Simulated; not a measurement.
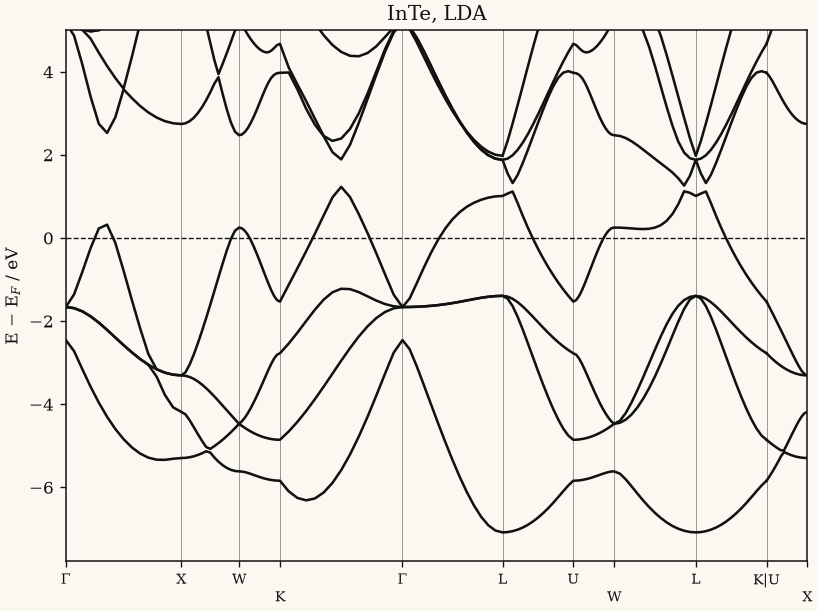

Band structure. Energies are counted from the Fermi level.

The material is rocksalt InTe, space group Fm-3m, 2 atoms in the primitive cell; cubic a = 6.160 Å.

LDA, built-in PAW, no spin polarisation, no spin-orbit coupling, 8×8×8 k mesh, 420 eV cutoff, Fermi-Dirac smearing of 0.05 eV.

Metal, semiconductor or insulator?

A metal: 1 band crosses the Fermi level along this path.

Which levels at X lie nearest to the Fermi level?

At X the nearest levels lie 3.31 eV below and 2.74 eV above the Fermi level.

Spin-orbit coupling is left out, which matters for Te and In. The PAW data sets were made with another functional. The usual form of InTe is tetragonal (TlSe-type).

Cost: a run of the LDA band structure behind this (2 atoms in its input) needed 6.1 s of wall time on one thread of Intel Xeon at 2.3 GHz, with a peak memory of 0.37 GiB. The host was shared with other jobs. The program was a development build.
